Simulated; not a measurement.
System: MgTe, space group F-43m (No. 216).

Structure:
```
CELL_PARAMETERS angstrom
0.00000 3.23200 3.23200
3.23200 0.00000 3.23200
3.23200 3.23200 0.00000
ATOMIC_POSITIONS crystal
Te 0.25000 0.25000 0.25000
Mg 0.00000 0.00000 0.00000
```

Computed with an electronic-structure code: plane-wave DFT, no spin polarisation; elastic constants in Voigt order on the axes of the given cell. Level: LDA.

- k mesh: 5×5×5
- occupations: fixed
- potentials: built-in PAW
- wave cutoff: 420 eV
- density cutoff: 1680 eV
- program settings: xc grid level 1

Predict the Young's modulus as a surface whose radius and colour give its value in each direction.

Over all directions E runs from 23 to 46 GPa, a ratio of 2.0. E is 23 GPa along x, y and z alike, and 46 GPa along the body diagonal x + y + z. The Hill averages are K = 32 GPa and G = 13 GPa; K/G = 2.45.

Stiffness matrix C (GPa), Voigt order:
```json
{"": "xx", "xx": "43.0", "yy": "26.7", "zz": "26.7", "yz": "0.0", "xz": "0.0", "xy": "0.0"}
{"": "yy", "xx": "26.7", "yy": "43.0", "zz": "26.7", "yz": "0.0", "xz": "0.0", "xy": "0.0"}
{"": "zz", "xx": "26.7", "yy": "26.7", "zz": "43.0", "yz": "0.0", "xz": "0.0", "xy": "0.0"}
{"": "yz", "xx": "0.0", "yy": "0.0", "zz": "0.0", "yz": "18.0", "xz": "0.0", "xy": "0.0"}
{"": "xz", "xx": "0.0", "yy": "0.0", "zz": "0.0", "yz": "0.0", "xz": "18.0", "xy": "0.0"}
{"": "xy", "xx": "0.0", "yy": "0.0", "zz": "0.0", "yz": "0.0", "xz": "0.0", "xy": "18.0"}
```

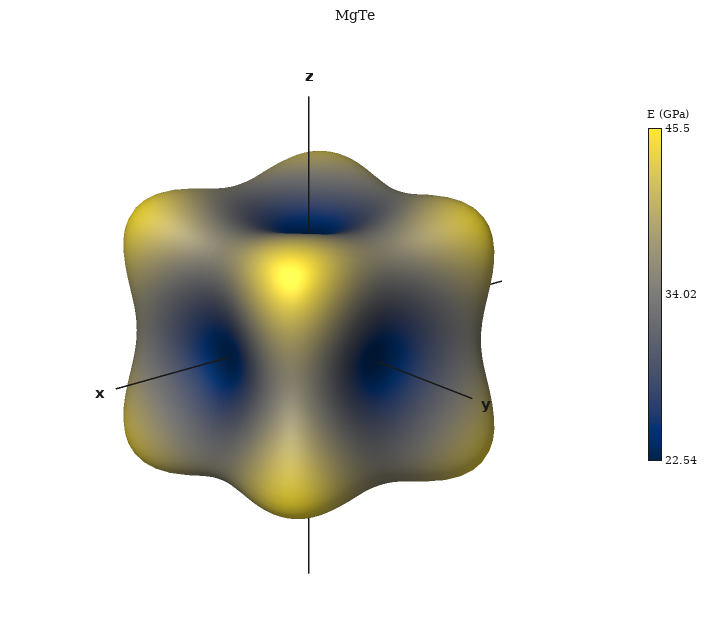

Timing: the LDA elastic-constant run behind this (2 atoms in its input) took 12 s of wall time on 2 threads of Arm Neoverse V1, with a peak memory of 0.34 GiB. The command was `dft run input.yaml --threads 2 --pin off --max-ram 5632MiB --backend cpu --events-out ev --progress --plain --runs-dir out`. The host was shared, so the time is rough. The program was a development build.
